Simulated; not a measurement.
System: O on a slab of content Hf.

Starting cell:
```
CELL_PARAMETERS angstrom
3.12410 0.00000 0.00000
-1.56200 2.70550 0.00000
0.00000 0.00000 22.10160
ATOMIC_POSITIONS crystal
Hf 0.66667 0.33333 0.38459
Hf 0.33333 0.66667 0.49413
Hf 0.00000 0.00000 0.60368
```

Input of one of the runs behind the figure:
```
crystal:
  lattice:
    - [3.1240671824, 0.0, 0.0]
    - [-1.5620335912, 2.7055215431, 0.0]
    - [0.0, 0.0, 24.101580346]
  atoms:
    - { symbol: Hf, position: [0.6666666667, 0.3333333333, 0.352673969] }
    - { symbol: Hf, position: [0.3333333333, 0.6666666667, 0.4531250452] }
    - { symbol: Hf, position: [0.0, 0.0, 0.5535869022] }
    - { symbol: O, position: [0.3333333333, 0.6666666667, 0.6199725905] }
basis:
  ecutwfc: 420
kpoints:
  mp_grid: { grid: [9, 9, 1] }
hamiltonian:
  xc: pbesol
scf:
  occupations: { method: gaussian, width: 0.1 }
output:
  forces: true
  eigenvalues: true
relax:
  adjacent_minimum: "off"
  f_tol: 0.03
  max_steps: 70
  constraints: [{ sites: [0] }]
efield:
  axis: 3
  dipole_correction: true
```

Method: adsorption at several starting sites on a slab cut from the named crystal, one adsorbate a surface cell, the lower planes held, the adsorption energy counts from the clean slab and the free, spin-polarised adsorbate, negative where bound, plane waves with PAW datasets, Γ-centred k mesh. Level: PBEsol, no spin polarisation.

| setting | value |
| --- | --- |
| crystal formula | Hf |
| crystal space group number | 225 |
| Miller index h | 1 |
| Miller index k | 1 |
| Miller index l | 1 |
| top plane | Hf |
| bottom plane | Hf |
| planes | 3 |
| surface cell | (1, 1) |
| slab thickness as cut | 5.1 Å |
| vacuum | 17 Å |
| surface area | 8.452 Å² |
| wave cutoff | 420 eV |
| k mesh | 9×9×1 |
| occupations | Gaussian |
| smearing width | 0.1 eV |
| boundary | dipole corrected |
| adsorbate | O |

Sites are named by a rule of distances and placed in fractions of the cell vectors a and b; the slab's top layers relax too; key: 1 = top site at (0.00, 0.00); 2 = hollow site at (0.33, 0.67); 3 = bridge site at (0.50, 0.00).

Predict the adsorption energy of each starting site.

The adsorbate slid sideways from no. 3 (by 0.9 Å). Among these starts the lowest is no. 3, at −8.947 eV; the next, no. 2, is 0.274 eV higher. In rising order: no. 3 (−8.947), no. 2 (−8.673), no. 1 (−5.721), in eV. The height over highest slab atom, in Å, is 1.733 for no. 1, 0.945 for no. 2 and 0.934 for no. 3. The lateral move, in Å, is 0.00 for no. 1, 0.00 for no. 2 and 0.91 for no. 3.

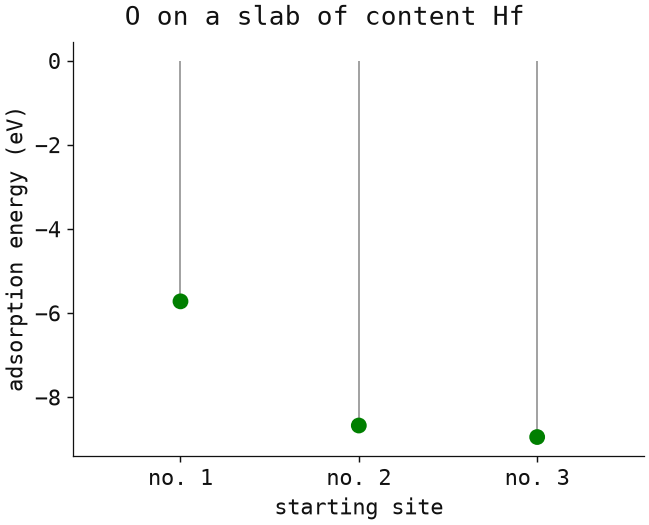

Keep in mind: coarse k mesh.

Run times: 4 timed runs behind this (PBEsol relaxation; inputs of 3 to 4 atoms) took 37 s to 4.2 min of wall time each, on one thread (processor not recorded). The program was a development build.
